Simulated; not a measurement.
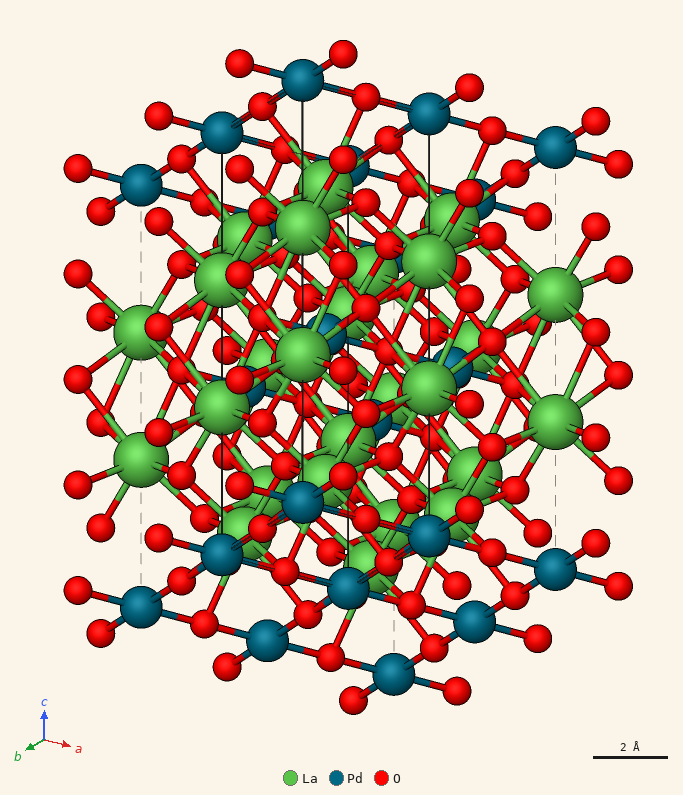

The image is a ball-and-stick drawing of a crystal, viewed from a general direction. One conventional unit cell is drawn solid; the view covers 2×2×1 cells. Some atoms of the next cells are drawn as well.

La2PdO4, space group I4/mmm (No. 139), a = 4.07 Å, b = 4.07 Å, c = 12.58 Å, α = 90.00°, β = 90.00°, γ = 90.00°.

All computed values are from DFT, PBE, plane waves, PAW. Settings: E_cut = 420 eV, k-points about 0.27 Å⁻¹ apart, Fermi-Dirac smearing of 0.02 eV, no spin polarisation.

How large a gap does the method give, if there is one?

Answer. No gap: in this calculation bands cross the Fermi level.

What is the pressure at this volume?

Answer. The computed pressure is 2.1 GPa (compressed: it would expand).

It goes back to a structure as deposited in the Crystallography Open Database. Earlier steps of the study may have refined or changed the cell and positions. It went into a calculation with the program.

Time and hardware: the PBE band structure behind this (7 atoms in its input) took 10 s of wall time on 2 threads of AMD EPYC 7R13 (Zen 3), with a peak memory of 0.77 GiB. The host was shared, and the program was a development build.
